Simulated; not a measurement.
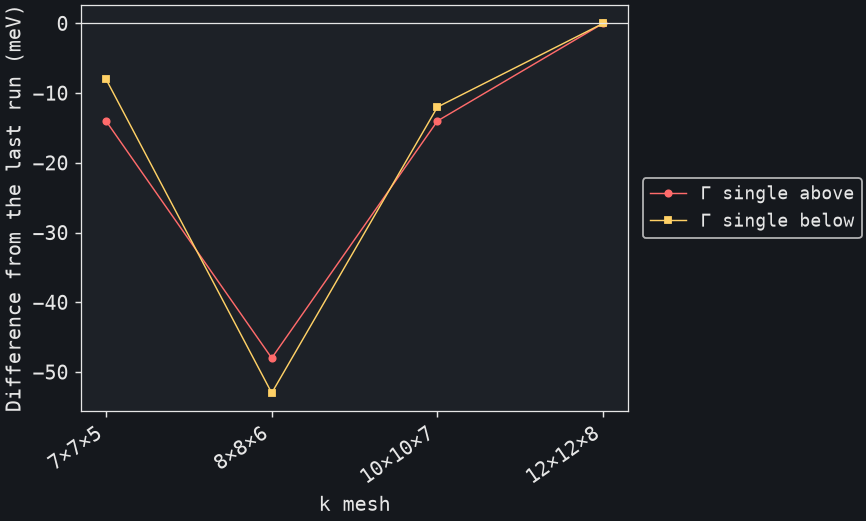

Levels of NiAs-type PtPb, space group P6_3/mmc, 4 atoms in the cell (a = 4.260 Å, c = 5.470 Å (hexagonal axes)), a metal, as the k mesh is raised at fixed smearing. Each is counted from the Fermi level of its run and named by k point, degeneracy (spin aside) and its side in the last run. Method: LDA, PseudoDojo stringent (LDA files), no spin polarisation, no spin-orbit coupling, 1197 eV cutoff, Gaussian smearing of 0.1 eV.

### How do these levels converge with the mesh?

They move together: their mean lies up to 50 meV from that of the last run, and each level follows the mean within 3 meV. So it is mostly the Fermi level that moves: it is fixed by counting states on the mesh. The last step, from 10×10×7 to 12×12×8, still moves them by up to 14 meV.

| k mesh | Γ single above (eV) | Γ single below (eV) |
| --- | --- | --- |
| 7×7×5 | 1.905 | −1.331 |
| 8×8×6 | 1.871 | −1.376 |
| 10×10×7 | 1.905 | −1.335 |
| 12×12×8 | 1.919 | −1.323 |

Spin-orbit coupling is left out, which matters for Pb and Pt.

Run times: 4 timed runs behind this needed 11 to 42 s of wall time each, on 2 threads of Arm Neoverse V1. Launch command: `dft run input.yaml --threads 2 --pin off --max-ram 5632MiB --backend cpu --events-out ev --progress --plain --runs-dir out`. The hosts were shared, and the program was a development build.
